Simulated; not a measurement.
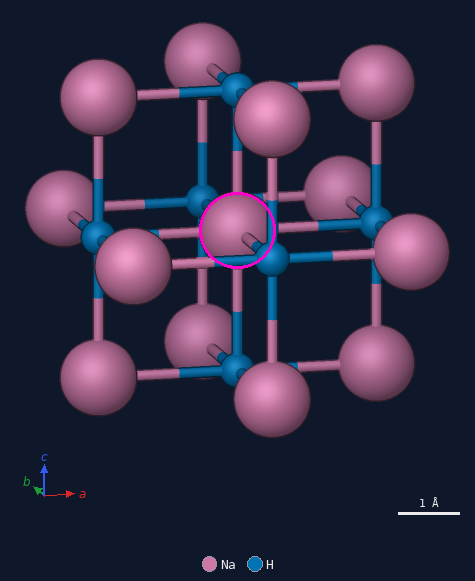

Perfect NaH. The picture is a ball-and-stick view of the atoms within 3.8 Å of one point, seen from a free direction.

These are results of DFT, PBE, plane-wave PAW, default files, scalar-relativistic, not measurements. Set-up: plane-wave cutoff 420 eV; k-point mesh 3 × 3 × 3; occupations fermi dirac; smearing width 0.01 eV; no spin polarisation. The axes drawn are those of the host's conventional cell.

A sodium atom is replaced by lithium at the ringed place, in charge state 0. The supercell has 54 sites, and the atoms are relaxed at the host's cell.

Predict the relaxed surroundings of the defect.

Answer. In the host the Na atom has 6 H at 2.39 Å; the Li atom ends with 6 H at 2.27 Å. Of the host's atoms, a hydrogen atom moves furthest from its site, by 0.12 Å. Relaxing the atoms from the host's sites lowers the energy by 0.09 eV.

The relaxed defect, seen from the same direction:

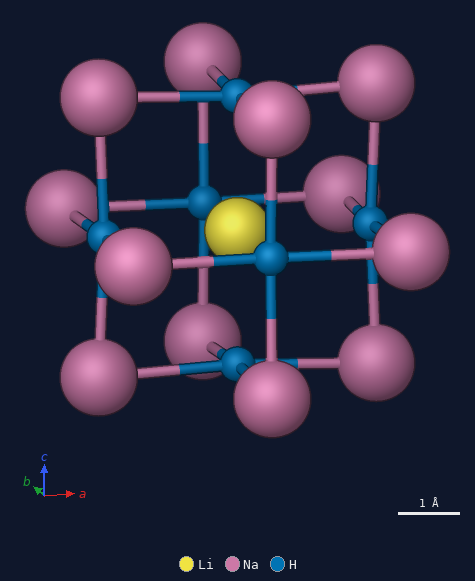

Cost: the run behind this (54 atoms in its input) took 71 s of wall time on one thread of Intel Xeon 6975P-C (Granite Rapids). Command: `dft run input.yaml --threads 1 --pin off --max-ram 3072MiB --backend cpu --events-out ev --progress --plain --runs-dir out`. The machine was shared with other jobs. The program was a development build.
